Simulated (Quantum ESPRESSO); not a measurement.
# Electronic-structure run of TiAs (part 2 of 2)

Continued. System: TiAs (P6₃/mmc, 4 atoms in the cell). Method: Kohn-Sham DFT of a periodic cell, PBEsol, PseudoDojo 0.4.1 SR PBEsol standard, no spin polarisation (Quantum ESPRESSO 7.5); cutoff 1142.88 eV, 8×8×5 k-mesh, fermi-dirac of 0.05 eV. The structure derives from a Materials Project entry.

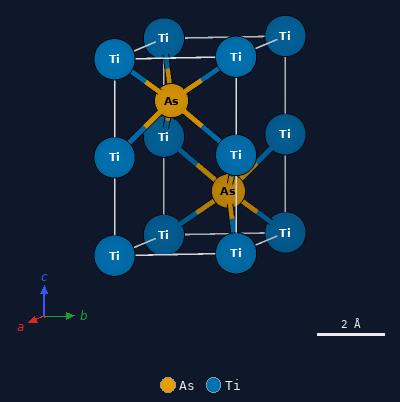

The input geometry (ball-and-stick view of the cell of the calculation, seen slightly off an axis). An atom can appear more than once, as a periodic image.

## Output, continued
```
   -43.7290 -43.7064 -22.0717 -22.0660 -22.0573 -22.0552 -22.0386 -22.0370
   -22.0348 -22.0284 -22.0281 -22.0249 -20.2189 -20.1817 -20.1636 -20.1245
   -20.0811 -19.8610   2.5344   2.6235   7.7044   8.9226  10.4420  10.5273
    10.5672  11.7273  12.0857  13.8197  14.4818  14.6052  14.7326  15.0400
    15.2633  16.4664  17.3265  17.8863  18.3109

          k = 0.0000-0.6641 0.2811 (  6218 PWs)   bands (ev):

   -43.7220 -43.7134 -22.0668 -22.0641 -22.0609 -22.0606 -22.0372 -22.0368
   -22.0327 -22.0300 -22.0271 -22.0258 -20.2074 -20.1932 -20.1515 -20.1365
   -20.0138 -19.9298   2.5776   2.6113   7.8615   8.2577  10.6925  10.8379
    10.8573  11.2827  12.6998  13.3849  14.5585  14.6426  14.8573  15.0441
    15.6933  16.7061  16.9479  17.5369  17.6892

          k = 0.1438 0.2491 0.0000 (  6198 PWs)   bands (ev):

   -43.7344 -43.7061 -22.0683 -22.0637 -22.0569 -22.0542 -22.0393 -22.0393
   -22.0352 -22.0341 -22.0317 -22.0274 -20.1750 -20.1556 -20.1383 -20.1223
   -20.1179 -19.8448   1.1242   2.7260   8.0945   9.9769  10.4566  10.8661
    11.6703  11.7415  12.4622  13.7445  14.3736  14.4405  14.8275  14.9218
    16.3388  16.5402  17.1082  17.1468  20.1208

          k = 0.1438 0.2491 0.1406 (  6181 PWs)   bands (ev):

   -43.7317 -43.7088 -22.0673 -22.0632 -22.0577 -22.0560 -22.0392 -22.0392
   -22.0340 -22.0337 -22.0318 -22.0278 -20.1715 -20.1520 -20.1419 -20.1215
   -20.0962 -19.8718   1.2432   2.5196   8.3574  10.1900  10.3605  10.7613
    11.4893  11.6652  12.8640  13.5537  14.0648  14.3500  14.8055  15.5995
    16.0135  16.0588  16.9950  17.3621  20.3705

          k = 0.1438 0.2491 0.2811 (  6183 PWs)   bands (ev):

   -43.7247 -43.7159 -22.0644 -22.0620 -22.0599 -22.0596 -22.0391 -22.0391
   -22.0330 -22.0324 -22.0314 -22.0293 -20.1624 -20.1511 -20.1425 -20.1309
   -20.0277 -19.9420   1.5782   2.0550   8.9753   9.7169  10.7324  10.9586
    11.3131  11.3998  13.3635  13.4020  13.6945  13.9427  15.2059  15.3429
    15.7237  16.3066  16.7748  17.2857  20.7930

          k = 0.1438 0.4151 0.0000 (  6207 PWs)   bands (ev):

   -43.7328 -43.7047 -22.0711 -22.0643 -22.0572 -22.0539 -22.0388 -22.0383
   -22.0341 -22.0314 -22.0302 -22.0261 -20.2000 -20.1663 -20.1577 -20.1225
   -20.1131 -19.8388   1.7583   2.7674   8.9084   9.0803   9.7020  10.4876
    10.9401  11.2258  12.6388  14.1964  14.2284  14.6263  14.7612  14.7700
    15.9932  16.2965  17.3499  17.4168  20.0502

          k = 0.1438 0.4151 0.1406 (  6201 PWs)   bands (ev):

   -43.7301 -43.7074 -22.0698 -22.0638 -22.0580 -22.0559 -22.0385 -22.0381
   -22.0337 -22.0307 -22.0305 -22.0265 -20.1960 -20.1630 -20.1609 -20.1267
   -20.0873 -19.8655   1.8448   2.6595   8.6671   9.1367   9.9908  10.5912
    10.9812  11.1925  12.8074  13.8471  14.0811  14.4280  14.7723  15.3631
    15.7697  16.3207  17.0400  17.4593  19.7274

          k = 0.1438 0.4151 0.2811 (  6187 PWs)   bands (ev):

   -43.7231 -43.7144 -22.0662 -22.0628 -22.0602 -22.0598 -22.0380 -22.0379
   -22.0326 -22.0314 -22.0291 -22.0275 -20.1855 -20.1725 -20.1510 -20.1376
   -20.0196 -19.9348   2.0799   2.3901   8.6339   8.8577  10.5671  10.8228
    11.0384  11.0673  13.0935  13.3868  13.9782  14.1904  15.0297  15.3163
    15.8086  16.1367  16.8734  17.3615  19.5710

          k = 0.1438 0.5811 0.0000 (  6202 PWs)   bands (ev):

   -43.7316 -43.7037 -22.0721 -22.0659 -22.0562 -22.0547 -22.0390 -22.0371
   -22.0353 -22.0290 -22.0274 -22.0253 -20.2175 -20.1740 -20.1712 -20.1258
   -20.1066 -19.8347   2.4028   2.7295   7.9860   9.4367   9.7608  10.4359
    10.5021  10.8384  12.8522  14.0570  14.4520  14.5249  14.6345  14.8770
    15.4103  16.3629  17.3307  17.3814  19.4144

          k = 0.1438 0.5811 0.1406 (  6207 PWs)   bands (ev):

   -43.7290 -43.7064 -22.0707 -22.0654 -22.0576 -22.0566 -22.0381 -22.0369
   -22.0347 -22.0286 -22.0280 -22.0256 -20.2131 -20.1760 -20.1691 -20.1304
   -20.0811 -19.8611   2.4400   2.7052   8.0018   8.9360  10.1430  10.4924
    10.6687  10.8724  12.8678  13.8500  14.3600  14.6070  14.7405  15.0670
    15.2829  16.5460  16.9269  17.3964  19.6026

          k = 0.1438 0.5811 0.2811 (  6207 PWs)   bands (ev):

   -43.7220 -43.7134 -22.0670 -22.0643 -22.0606 -22.0603 -22.0370 -22.0367
   -22.0325 -22.0299 -22.0274 -22.0264 -20.2016 -20.1874 -20.1571 -20.1423
   -20.0139 -19.9298   2.5322   2.6341   8.1121   8.4190  10.4565  10.6688
    10.8229  10.8498  13.0444  13.4514  14.4488  14.6242  14.7457  14.9849
    15.5879  16.1746  17.2011  17.7894  18.5187

          k = 0.2876 0.4981 0.0000 (  6222 PWs)   bands (ev):

   -43.7316 -43.7037 -22.0708 -22.0631 -22.0599 -22.0550 -22.0381 -22.0373
   -22.0352 -22.0290 -22.0276 -22.0261 -20.2095 -20.1821 -20.1628 -20.1341
   -20.1066 -19.8347   2.3390   2.7868   8.5647   9.1263   9.6846   9.7495
    10.5094  11.0247  13.1661  14.2247  14.4852  14.4867  14.5450  14.8958
    15.5610  16.3481  16.9829  17.0129  18.9553

          k = 0.2876 0.4981 0.1406 (  6206 PWs)   bands (ev):

   -43.7290 -43.7064 -22.0699 -22.0634 -22.0602 -22.0568 -22.0373 -22.0371
   -22.0345 -22.0286 -22.0282 -22.0263 -20.2051 -20.1779 -20.1668 -20.1386
   -20.0811 -19.8612   2.3848   2.7480   8.5552   8.8266   9.7746  10.0681
    10.6274  10.9199  13.2606  13.8823  14.1761  14.5850  14.8234  15.0598
    15.3713  16.1834  16.9609  17.4041  19.6124

          k = 0.2876 0.4981 0.2811 (  6213 PWs)   bands (ev):

   -43.7220 -43.7134 -22.0673 -22.0644 -22.0606 -22.0598 -22.0368 -22.0367
   -22.0323 -22.0298 -22.0278 -22.0269 -20.1937 -20.1798 -20.1646 -20.1504
   -20.0139 -19.9299   2.5023   2.6417   8.5197   8.5703   9.9918  10.2947
    10.7968  10.7976  13.3694  13.4820  14.2785  14.6277  14.7001  14.9266
    15.5149  15.8680  17.3289  17.8999  19.4970

          k = 0.2876 0.6641 0.0000 (  6210 PWs)   bands (ev):

   -43.7312 -43.7033 -22.0687 -22.0652 -22.0602 -22.0560 -22.0377 -22.0365
   -22.0361 -22.0279 -22.0265 -22.0263 -20.2108 -20.1913 -20.1620 -20.1417
   -20.1039 -19.8330   2.7048   2.7204   8.2166   9.0699   9.3250  10.1996
    10.2413  11.0214  13.4944  14.2261  14.2858  14.3958  14.5044  15.0958
    15.3728  16.5229  16.6216  16.6352  18.6593

          k = 0.2876 0.6641 0.1406 (  6204 PWs)   bands (ev):

   -43.7285 -43.7060 -22.0683 -22.0652 -22.0607 -22.0573 -22.0368 -22.0363
   -22.0350 -22.0278 -22.0269 -22.0266 -20.2062 -20.1869 -20.1663 -20.1463
   -20.0785 -19.8594   2.7109   2.7238   8.2931   8.8956   9.3110  10.3434
    10.4279  10.7915  13.5189  13.9218  14.1577  14.5420  14.8542  14.9825
    15.2704  16.1039  16.9517  17.1446  19.2569

          k = 0.2876 0.6641 0.2811 (  6221 PWs)   bands (ev):

   -43.7216 -43.7129 -22.0671 -22.0658 -22.0610 -22.0597 -22.0362 -22.0361
   -22.0319 -22.0289 -22.0273 -22.0269 -20.1944 -20.1814 -20.1716 -20.1583
   -20.0115 -19.9278   2.7226   2.7277   8.4352   8.6219   9.5431  10.0875
    10.6841  10.6960  13.4992  13.6189  14.2627  14.6351  14.8092  15.0550
    15.2693  15.6855  17.7439  17.9407  19.5343

     the Fermi energy is    13.3798 ev

!    total energy              =    -661.21739363 Ry
     estimated scf accuracy    <          1.1E-10 Ry
     smearing contrib. (-TS)   =      -0.00260108 Ry
     internal energy E=F+TS    =    -661.21479255 Ry

     The total energy is F=E-TS. E is the sum of the following terms:
     one-electron contribution =    -272.72397414 Ry
     hartree contribution      =     162.09466119 Ry
     xc contribution           =    -128.83535812 Ry
     ewald contribution        =    -421.75012149 Ry

     convergence has been achieved in   9 iterations

     Forces acting on atoms (cartesian axes, Ry/au):

     atom    1 type  1   force =    -0.00000000    0.00000000    0.00000000
     atom    2 type  1   force =     0.00000000   -0.00000000    0.00000000
     atom    3 type  2   force =     0.00000000    0.00000000   -0.00000000
     atom    4 type  2   force =     0.00000000    0.00000000    0.00000000

     Total force =     0.000000     Total SCF correction =     0.000000

     Computing stress (Cartesian axis) and pressure

          total   stress  (Ry/bohr**3)                   (kbar)     P=      -35.01
  -0.00027707   0.00000000   0.00000000          -40.76        0.00        0.00
   0.00000000  -0.00027707   0.00000000            0.00      -40.76        0.00
   0.00000000   0.00000000  -0.00015988            0.00        0.00      -23.52

=------------------------------------------------------------------------------=
   JOB DONE.
=------------------------------------------------------------------------------=
```

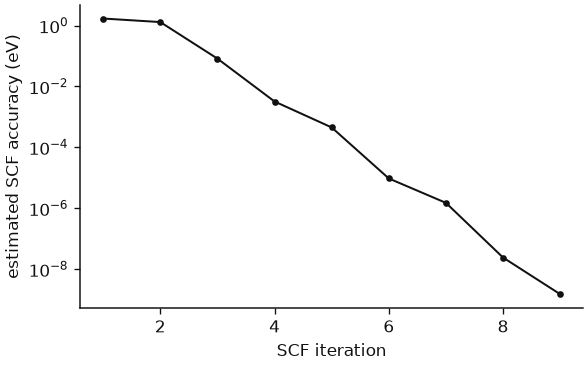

Convergence of the self-consistent field: estimated SCF accuracy against the iteration. The field takes 9 iterations in all.

The run was set up as follows.

## The input
```
&CONTROL
  calculation = 'scf'
  prefix = 'pwscf'
  outdir = './tmp'
  pseudo_dir = './pseudo'
  tprnfor = .true.
  tstress = .true.
  disk_io = 'low'
/
&SYSTEM
  ibrav = 0
  celldm(1) = 8
  nat = 4
  ntyp = 2
  ecutwfc = 84
  nbnd = 37
  occupations = 'smearing'
  smearing = 'fd'
  degauss = 0.00367493
/
&ELECTRONS
  conv_thr = 8d-10
  electron_maxstep = 120
  mixing_beta = 0.5
/
ATOMIC_SPECIES
As    74.9216 As.upf
Ti    47.8670 Ti.upf
CELL_PARAMETERS alat
  0.8693183083036   0.0000000000000   0.0000000000000
 -0.4346591541518   0.7528517389669   0.0000000000000
  0.0000000000000   0.0000000000000   1.4228851214419
ATOMIC_POSITIONS crystal
As     0.3333333333    0.6666666667    0.2500000000
As     0.6666666667    0.3333333333    0.7500000000
Ti     0.0000000000    0.0000000000    0.0000000000
Ti     0.0000000000    0.0000000000    0.5000000000
K_POINTS automatic
8 8 5 0 0 0
```

## File bands.in
```
&CONTROL
  calculation = 'bands'
  prefix = 'pwscf'
  outdir = './tmp'
  pseudo_dir = './pseudo'
  disk_io = 'low'
  verbosity = 'high'
/
&SYSTEM
  ibrav = 0
  celldm(1) = 8
  nat = 4
  ntyp = 2
  ecutwfc = 84
  nbnd = 37
  occupations = 'smearing'
  smearing = 'fd'
  degauss = 0.00367493
/
&ELECTRONS
  conv_thr = 1d-08
  electron_maxstep = 120
  mixing_beta = 0.5
  diago_full_acc = .true.
  startingwfc = 'random'
/
ATOMIC_SPECIES
As    74.9216 As.upf
Ti    47.8670 Ti.upf
CELL_PARAMETERS alat
  0.8693183083036   0.0000000000000   0.0000000000000
 -0.4346591541518   0.7528517389669   0.0000000000000
  0.0000000000000   0.0000000000000   1.4228851214419
ATOMIC_POSITIONS crystal
As     0.3333333333    0.6666666667    0.2500000000
As     0.6666666667    0.3333333333    0.7500000000
Ti     0.0000000000    0.0000000000    0.0000000000
Ti     0.0000000000    0.0000000000    0.5000000000
K_POINTS crystal
60
 0.0000000000  0.0000000000  0.0000000000 1
 0.0625000000  0.0000000000  0.0000000000 1
 0.1250000000  0.0000000000  0.0000000000 1
 0.1875000000  0.0000000000  0.0000000000 1
 0.2500000000  0.0000000000  0.0000000000 1
 0.3125000000  0.0000000000  0.0000000000 1
 0.3750000000  0.0000000000  0.0000000000 1
 0.4375000000  0.0000000000  0.0000000000 1
 0.5000000000  0.0000000000  0.0000000000 1
 0.4583333333  0.0833333333  0.0000000000 1
 0.4166666667  0.1666666667  0.0000000000 1
 0.3750000000  0.2500000000  0.0000000000 1
 0.3333333333  0.3333333333  0.0000000000 1
 0.2962962963  0.2962962963  0.0000000000 1
 0.2592592593  0.2592592593  0.0000000000 1
 0.2222222222  0.2222222222  0.0000000000 1
 0.1851851852  0.1851851852  0.0000000000 1
 0.1481481481  0.1481481481  0.0000000000 1
 0.1111111111  0.1111111111  0.0000000000 1
 0.0740740741  0.0740740741  0.0000000000 1
 0.0370370370  0.0370370370  0.0000000000 1
 0.0000000000  0.0000000000  0.0000000000 1
 0.0000000000  0.0000000000  0.1250000000 1
 0.0000000000  0.0000000000  0.2500000000 1
 0.0000000000  0.0000000000  0.3750000000 1
 0.0000000000  0.0000000000  0.5000000000 1
 0.0625000000  0.0000000000  0.5000000000 1
 0.1250000000  0.0000000000  0.5000000000 1
 0.1875000000  0.0000000000  0.5000000000 1
 0.2500000000  0.0000000000  0.5000000000 1
 0.3125000000  0.0000000000  0.5000000000 1
 0.3750000000  0.0000000000  0.5000000000 1
 0.4375000000  0.0000000000  0.5000000000 1
 0.5000000000  0.0000000000  0.5000000000 1
 0.4666666667  0.0666666667  0.5000000000 1
 0.4333333333  0.1333333333  0.5000000000 1
 0.4000000000  0.2000000000  0.5000000000 1
 0.3666666667  0.2666666667  0.5000000000 1
 0.3333333333  0.3333333333  0.5000000000 1
 0.3000000000  0.3000000000  0.5000000000 1
 0.2666666667  0.2666666667  0.5000000000 1
 0.2333333333  0.2333333333  0.5000000000 1
 0.2000000000  0.2000000000  0.5000000000 1
 0.1666666667  0.1666666667  0.5000000000 1
 0.1333333333  0.1333333333  0.5000000000 1
 0.1000000000  0.1000000000  0.5000000000 1
 0.0666666667  0.0666666667  0.5000000000 1
 0.0333333333  0.0333333333  0.5000000000 1
 0.0000000000  0.0000000000  0.5000000000 1
 0.5000000000  0.0000000000  0.5000000000 1
 0.5000000000  0.0000000000  0.4000000000 1
 0.5000000000  0.0000000000  0.3000000000 1
 0.5000000000  0.0000000000  0.2000000000 1
 0.5000000000  0.0000000000  0.1000000000 1
 0.5000000000  0.0000000000  0.0000000000 1
 0.3333333333  0.3333333333  0.0000000000 1
 0.3333333333  0.3333333333  0.1250000000 1
 0.3333333333  0.3333333333  0.2500000000 1
 0.3333333333  0.3333333333  0.3750000000 1
 0.3333333333  0.3333333333  0.5000000000 1
```

Launch command:
```bash
OMP_NUM_THREADS=1 mpirun -n 2 pw.x -nk 2 -in pw.in > pw.out
OMP_NUM_THREADS=1 mpirun -n 2 pw.x -nk 2 -in bands.in > bands.out
```

## Key numbers

| quantity | value |
| --- | --- |
| outcome | converged |
| space group (tolerance 0.01 Å) | P6₃/mmc (194) |
| electrons treated | 54 |
| free energy | −8996.3209 eV |
| Fermi energy | 13.380 eV |
| gap on the k-point mesh | none (metallic) |
| pressure | −3.50 GPa |
| largest force (length of the vector) | under 0.001 eV/Å |
| hardware | 2 threads of Arm Neoverse V2, 24 GiB of memory available, shared host |
| wall time | 3 min (CPU time 6 min) |
| peak memory | 0.36 GiB |
